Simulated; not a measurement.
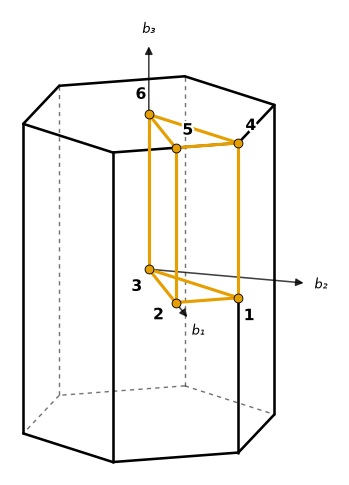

For Sb, the input geometry of an electronic-structure calculation (not necessarily at equilibrium); the starting structure was generated, so it need not be a known form of this composition: the first Brillouin zone of a primitive hexagonal lattice (hP; extended symbol hP2) is drawn with its special points numbered. Geometry calculated from the standardised cell; symmetry tolerance 0.002 Å.

a = 5.475 Å, b = 5.475 Å, c = 3.265 Å, α = 90.00°, β = 90.00°, γ = 120.00°.

Labels and path follow the convention of Hinuma et al. (2017), as computed by seekpath; the arrows show the directions of the reciprocal primitive vectors b₁, b₂, b₃, in which coordinates are given.

**Which special point is each number?**

```json
{"no.": "1", "label": "K", "coordinates": "(1/3, 1/3, 0)"}
{"no.": "2", "label": "M", "coordinates": "(1/2, 0, 0)"}
{"no.": "3", "label": "Γ", "coordinates": "(0, 0, 0)"}
{"no.": "4", "label": "H", "coordinates": "(1/3, 1/3, 1/2)"}
{"no.": "5", "label": "L", "coordinates": "(1/2, 0, 1/2)"}
{"no.": "6", "label": "A", "coordinates": "(0, 0, 1/2)"}
```

Time and hardware: the calculation behind this (3 atoms in its input) took 3.5 s on 2 threads (processor not recorded). The program was a development build.
